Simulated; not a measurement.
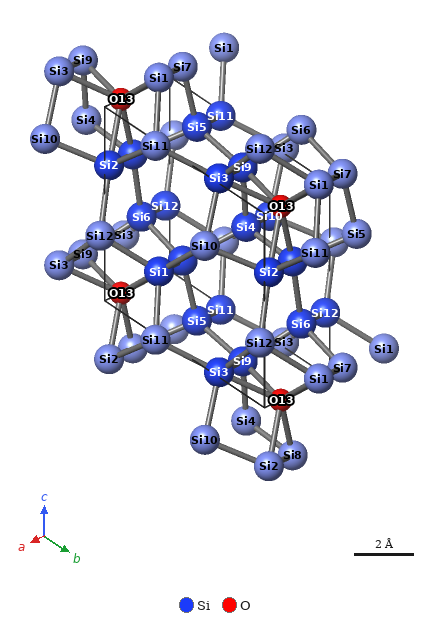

Fig. 1: The structure of run 1 (ball-and-stick view of the cell of the calculation, seen slightly off an axis; neighbours outside the cell are drawn fainter; atoms are numbered from 1 in the order of the input). Near neighbours in the crystal (not all of them lie inside the picture): Si has 1 O at 2.38 Å and 4 Si at 2.32 to 2.44 Å; Si has 4 Si at 2.32 to 2.44 Å; O has 6 Si at 2.38 Å.

# What a change does: geometry relaxation on Si₁₂O

System: Si₁₂O (defect cell, 13 atoms in the cell, total charge −1).
Method of run 1: DFT PBE, scalar-relativistic, plane waves, PAW, spin-polarised.

The structure derives from a Materials Project entry. Text and figures count atoms from 1; the logs count them from 0 in places.

The input, run 1:
```yaml
crystal:
  lattice:
    - [0.0, 0.0, -6.3650227274]
    - [5.7769209522, 3.3353068669, 0.0]
    - [1.0e-10, -6.6706137337, 0.0]
  atoms:
    - { symbol: Si, position: [0.9320544219, 0.3122984511, 0.3122984511], spin: 0.077 }
    - { symbol: Si, position: [0.9320544219, 0.0, 0.6877015489], spin: 0.077 }
    - { symbol: Si, position: [0.9320544219, 0.6877015489, 0.0], spin: 0.077 }
    - { symbol: Si, position: [0.4325243195, 0.6542284936, 0.6542284936], spin: 0.077 }
    - { symbol: Si, position: [0.4325243195, 0.3457715064, 0.0], spin: 0.077 }
    - { symbol: Si, position: [0.4325243195, 1.0, 0.3457715064], spin: 0.077 }
    - { symbol: Si, position: [0.5679455781, 0.3122984511, 0.3122984511], spin: 0.077 }
    - { symbol: Si, position: [0.5679455781, 0.0, 0.6877015489], spin: 0.077 }
    - { symbol: Si, position: [0.5679455781, 0.6877015489, 0.0], spin: 0.077 }
    - { symbol: Si, position: [0.0674756805, 0.6542284936, 0.6542284936], spin: 0.077 }
    - { symbol: Si, position: [0.0674756805, 0.3457715064, 0.0], spin: 0.077 }
    - { symbol: Si, position: [0.0674756805, 1.0, 0.3457715064], spin: 0.077 }
    - { symbol: O, position: [0.75, 0.0, 0.0], spin: 0.077 }
  host:
    lattice:
      - [3.8512806348, 0.0, 0.0]
      - [-1.9256403174, 3.3353068669, 0.0]
      - [0.0, 0.0, 6.3650227274]
    atoms:
      - { symbol: Si, position: [0.3333333333, 0.6666666667, 0.0629309403] }
      - { symbol: Si, position: [0.6666666667, 0.3333333333, 0.5629309403] }
      - { symbol: Si, position: [0.3333333333, 0.6666666667, 0.4370690597] }
      - { symbol: Si, position: [0.6666666667, 0.3333333333, 0.9370690597] }
total_charge: -1
basis:
  ecutwfc: 420
  xc_grid: 2
kpoints:
  mp_grid: { grid: [3, 3, 3], shift: [0.0, 0.0, 0.0] }
hamiltonian:
  xc: pbe
scf:
  occupations: { method: gaussian, width: 0.02 }
output:
  forces: true
  stress: false
  eigenvalues: true
  populations: true
  charged_corrections:
    defect_position: [0.75, 0.0, 0.0]
    epsilon: [[12.6179, 0.0, 0.0], [0.0, 12.6179, 0.0], [0.0, 0.0, 13.7065]]
magnetization:
  spin_polarized: true
relax:
  adjacent_minimum: "off"
  f_tol: 0.025
  max_steps: 45
```

Command:
```bash
dft run input.yaml --threads 4 --pin off --max-ram 8192MiB --backend cpu --events-out ev --progress --plain --runs-dir out
```

Hardware: 4 threads of Arm Neoverse V1, 24 GiB of memory available, shared host.

Output, shortened to warnings, some set-up lines, iterations and results (run 1):
```
Basis set: ecut = 420 eV, 4797 PW (Γ), exchange–correlation on 90×90×90 points (8 copies of the dense FFT grid, shifted against one another)
Symmetry: 12 space group operations
k-points: 6 of 27 (time reversal used)
Initial density: superposition of atomic densities (chi_scale 0.1, normalization cell, long waves kept (reshape's long-wave potential 0.41 eV rms))
[...]
SCF iter   1: F=—  HF=-8196.348774 eV  |F-HF|=—  |Δ(HF+E_count)|=         —  Δρ=7.14e-2 (↑7.14e-2 ↓7.10e-2)  dr2=9.17e1  dr2_m=6.71e-3  M=0.333 μB ∫|m|=0.333 μB  β_m=0.30  …
SCF iter   2: F=—  HF=-8189.857413 eV  |F-HF|=—  |Δ(HF+E_count)|=    6.49e0  Δρ=3.89e-2 (↑3.70e-2 ↓3.89e-2)  dr2=1.23e1  dr2_m=9.14e-3  M=0.037 μB ∫|m|=0.043 μB  β_m=0.30  …
SCF iter   3: F=—  HF=-8187.843872 eV  |F-HF|=—  |Δ(HF+E_count)|=    2.01e0  Δρ=1.69e-2 (↑1.69e-2 ↓1.66e-2)  dr2=2.39e0  dr2_m=1.90e-3  M=0.209 μB ∫|m|=0.209 μB  β_m=0.30  …
SCF iter   4: F=—  HF=-8187.995396 eV  |F-HF|=—  |Δ(HF+E_count)|=   1.52e-1  Δρ=2.02e-2 (↑1.78e-2 ↓2.02e-2)  dr2=4.39e0  dr2_m=4.25e-3  M=0.270 μB ∫|m|=0.270 μB  β_m=0.30  …
SCF iter   5: F=—  HF=-8187.593735 eV  |F-HF|=—  |Δ(HF+E_count)|=   4.02e-1  Δρ=9.49e-3 (↑8.67e-3 ↓9.49e-3)  dr2=1.17e0  dr2_m=1.38e-3  M=0.111 μB ∫|m|=0.116 μB  β_m=0.30  …
[... 31 lines ...]
SCF iter   6: F=—  HF=-8187.459997 eV  |F-HF|=—  |Δ(HF+E_count)|=   7.24e-6  Δρ=6.46e-6 (↑4.23e-6 ↓6.46e-6)  dr2=1.36e-7  dr2_m=3.73e-8  M=0.852 μB ∫|m|=0.872 μB  β_m=0.80  …
SCF iter   7: F=-8187.459997 eV  HF=-8187.459997 eV  |F-HF|=1.21e-8  |Δ(HF+E_count)|=   3.37e-8  Δρ=2.36e-6 (↑1.17e-6 ↓2.36e-6)  dr2=2.50e-8  dr2_m=3.16e-9  M=0.852 μB …
SCF iter   8: F=-8187.459997 eV  HF=-8187.459997 eV  |F-HF|=1.56e-10  |Δ(HF+E_count)|=   3.08e-9  Δρ=2.12e-7 (↑1.61e-7 ↓2.12e-7)  dr2=1.71e-10  dr2_m=3.77e-11  M=0.852 μB …
SCF 3 converged in 8 iterations: F = -8187.459997 eV  dr2 = 1.71e-10
relax step   3: F+E_penalty+E_count = -8187.45999655 eV  Δ(F+E_penalty+E_count) = -1.555e-3 eV  max|allowed force component| = 2.350e-2 eV/Å  Δτ_max = 0.0037 Å  (8 SCF iters, …
SCF converged after 8 iterations
Magnetization: 0.8519 μB (27.9259 up, 27.0741 down)
Absolute magnetization: 0.8719 μB (∫|ρ↑−ρ↓|, with the PAW one-centre terms)
Spin contamination: 0.0023 ħ² per cell (⟨S²⟩ above its minimum at these occupations)
Per-site moments (μB) at R_I (Å): [(0.022793050815291576, 0.9588458757765669), (0.022793050815291573, 0.9588458757765669), (0.022793050815291586, 0.9588458757765669), (0.026993505429560378, 0.9683946622736234), (0.026993505429560395, 0.9683946622736234), (0.026993505429560333, 0.9683946622736234), …
Free energy (F): -8187.459997 eV
Harris-Foulkes:  -8187.459997 eV  (|F-HF|=1.56e-10)
Internal energy: -8187.455711 eV  (E = F + TS)
E sigma→0 (E₀):  -8187.457854 eV
Entropy (-TS):   -0.004285 eV (-0.330 meV/atom)
Fermi energy:    6.166917 eV
--- Per-component energies (eV) ---
  E_band       = 58.086581
  E_kinetic    = 668.244644
  E_local      = -908.159110  (includes V_loc(G=0)·N_el)
  E_nonlocal   = 361.661990
  E_hartree    = 333.346521
  E_xc         = -744.772800
  E_vxc        = -666.385176  (∫ρ·V_xc dr)
  E_paw        = -6310.185900  (= ΣΔE_a)
  E_vpaw       = -63.971153  (= ΣTr[D̂ρ^β])
  E_aug_tail   = 0.002414  (compensation charges beyond the density's cutoff)
  E_ewald      = -1587.593470
  E_smearing   = -0.004285  (= −TS)
  E_closure    = -0.000000  (closes the sum)
  E_deformation_potential = -12.715043  (in the stress; not in F)
  Σ components = -8187.459997   (vs F -8187.459997, Δ=0.00e0)
--- Forces (eV/Å), atoms counted from 1 ---
  atom   1  Si     0.01530447    -0.00883604    -0.02349770
  atom   2  Si    -0.00000000     0.01767208    -0.02349770
  atom   3  Si    -0.01530447    -0.00883604    -0.02349770
  atom   4  Si     0.00465071    -0.00268509    -0.00650590
  atom   5  Si    -0.00465071    -0.00268509    -0.00650590
  atom   6  Si    -0.00000000     0.00537018    -0.00650590
  atom   7  Si     0.01530447    -0.00883604     0.02349770
  atom   8  Si    -0.00000000     0.01767208     0.02349770
  atom   9  Si    -0.01530447    -0.00883604     0.02349770
  atom  10  Si     0.00465071    -0.00268509     0.00650590
  atom  11  Si    -0.00465071    -0.00268509     0.00650590
  atom  12  Si    -0.00000000     0.00537018     0.00650590
  atom  13  O      0.00000000    -0.00000000     0.00000000
  max |Σ_I F_I| component: 7.26e-17 eV/Å
--- Charged-cell corrections in eV (Makov–Payne, q = -1.000 e, ε = [12.618, 12.618, 13.707]) ---
[...]
```

For run 2 the input was changed thus:
```diff
-total_charge: -1
+total_charge: 1
+  write_density: true
+  write_potential: true
+  elf: true
+  volumetric_format: npy
```

How does run 2 compare with run 1?

The total energies belong to different systems, so their difference says nothing on which is more stable or more accurate. The net moment of the cell goes from 0.85 to 0.11 μB. A charged cell is computed with a uniform neutralising background, so its energy and pressure depend on the cell and aren't those of a real crystal. The SCF takes 32 iterations over all geometry steps against 35.

Output, shortened to warnings, some set-up lines, iterations and results (run 2):
```
Basis set: ecut = 420 eV, 4797 PW (Γ), exchange–correlation on 90×90×90 points (8 copies of the dense FFT grid, shifted against one another)
Symmetry: 12 space group operations
k-points: 6 of 27 (time reversal used)
Initial density: superposition of atomic densities (chi_scale 0.1, normalization cell, long waves kept (reshape's long-wave potential 0.41 eV rms))
[...]
SCF iter   1: F=—  HF=-8202.523570 eV  |F-HF|=—  |Δ(HF+E_count)|=         —  Δρ=4.84e-2 (↑3.78e-2 ↓4.84e-2)  dr2=2.94e1  dr2_m=9.30e-2  M=0.845 μB ∫|m|=0.845 μB  β_m=0.30  …
SCF iter   2: F=—  HF=-8200.488174 eV  |F-HF|=—  |Δ(HF+E_count)|=    2.04e0  Δρ=3.04e-2 (↑2.71e-2 ↓3.04e-2)  dr2=7.35e0  dr2_m=1.50e-2  M=0.409 μB ∫|m|=0.411 μB  β_m=0.30  …
SCF iter   3: F=—  HF=-8199.607149 eV  |F-HF|=—  |Δ(HF+E_count)|=   8.81e-1  Δρ=1.35e-2 (↑1.34e-2 ↓1.35e-2)  dr2=1.73e0  dr2_m=3.72e-3  M=0.293 μB ∫|m|=0.297 μB  β_m=0.30  …
SCF iter   4: F=—  HF=-8199.294712 eV  |F-HF|=—  |Δ(HF+E_count)|=   3.12e-1  Δρ=6.52e-3 (↑5.89e-3 ↓6.52e-3)  dr2=3.97e-1  dr2_m=1.55e-3  M=0.415 μB ∫|m|=0.417 μB  β_m=0.30  …
SCF iter   5: F=—  HF=-8199.262594 eV  |F-HF|=—  |Δ(HF+E_count)|=   3.21e-2  Δρ=2.89e-3 (↑1.90e-3 ↓2.89e-3)  dr2=8.38e-2  dr2_m=5.63e-3  M=0.115 μB ∫|m|=0.133 μB  β_m=0.30  …
[... 30 lines ...]
relax step   3: F+E_penalty+E_count = -8199.30202491 eV  Δ(F+E_penalty+E_count) = -2.182e-3 eV  max|allowed force component| = 9.438e-3 eV/Å  Δτ_max = 0.0044 Å  (8 SCF iters, …
SCF iter   1: F=—  HF=-8199.302025 eV  |F-HF|=—  |Δ(HF+E_count)|=         —  Δρ=1.96e-7 (↑1.96e-7 ↓5.82e-8)  dr2=1.14e-10  dr2_m=2.29e-11  M=0.106 μB ∫|m|=0.109 μB  β_m=0.30  …
SCF iter   2: F=-8199.302025 eV  HF=-8199.302025 eV  |F-HF|=3.64e-12  |Δ(HF+E_count)|=  3.64e-12  Δρ=1.17e-7 (↑7.98e-8 ↓1.17e-7)  dr2=3.85e-11  dr2_m=1.80e-11  M=0.106 μB …
SCF 4 converged in 2 iterations: F = -8199.302025 eV  dr2 = 3.85e-11
relax step   4: F+E_penalty+E_count = -8199.30202491 eV  Δ(F+E_penalty+E_count) = -5.457e-11 eV  max|allowed force component| = 9.438e-3 eV/Å  Δτ_max = 0.0000 Å  (2 SCF …
SCF converged after 2 iterations
Magnetization: 0.1062 μB (26.5531 up, 26.4469 down)
Absolute magnetization: 0.1085 μB (∫|ρ↑−ρ↓|, with the PAW one-centre terms)
Spin contamination: 0.0002 ħ² per cell (⟨S²⟩ above its minimum at these occupations)
Per-site moments (μB) at R_I (Å): [(0.0021486598339463974, 0.9694363317425514), (0.00214865983394643, 0.9694363317425514), (0.002148659833946392, 0.9694363317425514), (0.003889272241083091, 0.9637544615082485), (0.003889272241083047, 0.9637544615082485), (0.0038892722410831123, 0.9637544615082485), …
Free energy (F): -8199.302025 eV
Harris-Foulkes:  -8199.302025 eV  (|F-HF|=3.64e-12)
Internal energy: -8199.299912 eV  (E = F + TS)
E sigma→0 (E₀):  -8199.300968 eV
Entropy (-TS):   -0.002113 eV (-0.163 meV/atom)
Fermi energy:    5.575413 eV
--- Per-component energies (eV) ---
  E_band       = 43.590162
  E_kinetic    = 639.136128
  E_local      = -897.707228  (includes V_loc(G=0)·N_el)
  E_nonlocal   = 354.310282
  E_hartree    = 324.532885
  E_xc         = -724.084431
  E_vxc        = -639.451916  (∫ρ·V_xc dr)
  E_paw        = -6307.743290  (= ΣΔE_a)
  E_vpaw       = -61.765134  (= ΣTr[D̂ρ^β])
  E_aug_tail   = 0.002365  (compensation charges beyond the density's cutoff)
  E_ewald      = -1587.746623
  E_smearing   = -0.002113  (= −TS)
  E_closure    = -0.000000  (closes the sum)
  E_deformation_potential = 12.715043  (in the stress; not in F)
  Σ components = -8199.302025   (vs F -8199.302025, Δ=0.00e0)
--- Forces (eV/Å), atoms counted from 1 ---
  atom   1  Si     0.00817365    -0.00471906    -0.00764562
  atom   2  Si    -0.00000000     0.00943812    -0.00764562
  atom   3  Si    -0.00817365    -0.00471906    -0.00764562
  atom   4  Si     0.00023129    -0.00013353    -0.00151584
  atom   5  Si    -0.00023129    -0.00013353    -0.00151584
  atom   6  Si    -0.00000000     0.00026706    -0.00151584
  atom   7  Si     0.00817365    -0.00471906     0.00764562
  atom   8  Si    -0.00000000     0.00943812     0.00764562
  atom   9  Si    -0.00817365    -0.00471906     0.00764562
  atom  10  Si     0.00023129    -0.00013353     0.00151584
  atom  11  Si    -0.00023129    -0.00013353     0.00151584
  atom  12  Si    -0.00000000     0.00026706     0.00151584
  atom  13  O      0.00000000     0.00000000    -0.00000000
  max |Σ_I F_I| component: 1.94e-17 eV/Å
--- Charged-cell corrections in eV (Makov–Payne, q = +1.000 e, ε = [12.618, 12.618, 13.707]) ---
[...]
```

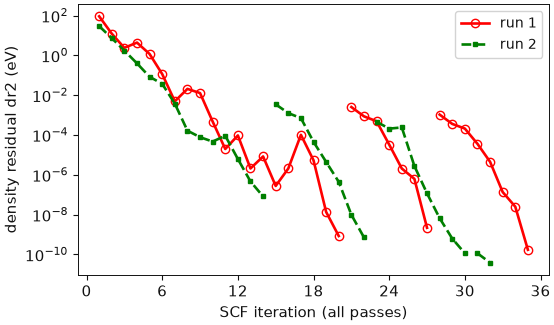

Fig. 2: Convergence of the two runs: density residual dr2 against the SCF iteration. A break in a curve parts two SCF passes. Run 1 takes 35 iterations in all, and run 2 takes 32.

The two runs side by side:

| quantity | run 1 | run 2 |
| --- | --- | --- |
| outcome | converged | converged |
| free energy per atom (eV) | −629.8046 | −630.7155 |
| gap on the mesh (eV) | 0.00 | 0.00 |
| net moment of the cell (μB) | 0.85 | 0.11 |
| absolute moment of the cell (μB) | 0.87 | 0.11 |
| largest force (eV/Å) | 0.029 | 0.012 |
| SCF iterations | 35 | 32 |
| irreducible k-points | 6 | 6 |
| wall time (shared host) | 18 s | 20 s |
